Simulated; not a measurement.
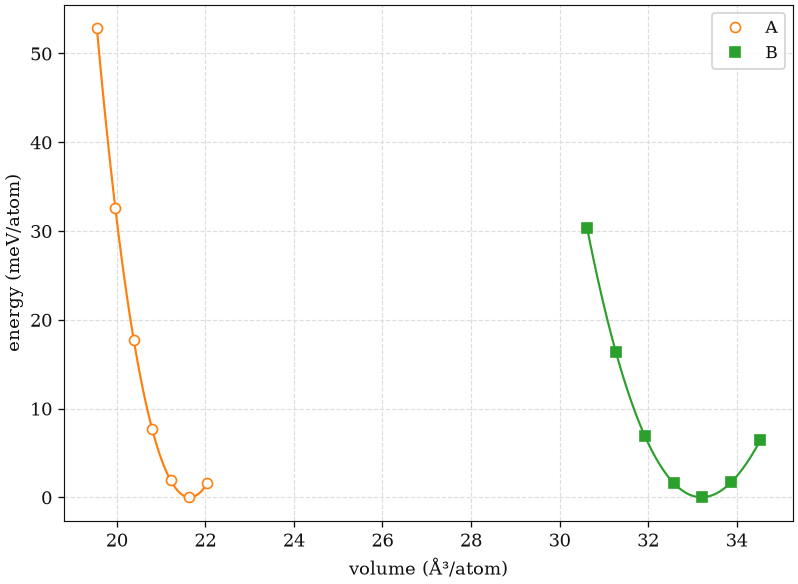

The figure compares two calculations of the energy against volume, each curve from its own zero. The first is for BaO, space group Fm-3m (No. 225).

The cell holds 2 atoms.

Calculation: plane-wave DFT, no spin polarisation; energies at scaled volumes of the given cell, shape and fractions fixed, counted from the fit's minimum, third-order Birch-Murnaghan fit. Level: PBE.

k mesh 8×8×8; occupations Fermi–Dirac; smearing width 0.05 eV; potentials built-in PAW; wave cutoff 420 eV; density cutoff 1680 eV.

In the second, O is replaced by S on all its sites, which gives BaS in the same structure. The second calculation uses k mesh 7×7×7.

Which of A and B is the second calculation, and what did the change do?

B. The equilibrium volume rises from 21.64 to 33.21 Å³/atom (+53 %) and the bulk modulus falls from 68.9 to 41.7 GPa (−39 %).

V0 and the bulk modulus come from third-order Birch–Murnaghan fits.

Timing: of two timed runs behind this (PBE equation of state; inputs of 2 atoms), the shorter needed 8.4 s of wall time and the longer 18 s, on one thread of Intel Xeon at 2.3 GHz. The hosts were shared, and the program was a development build.
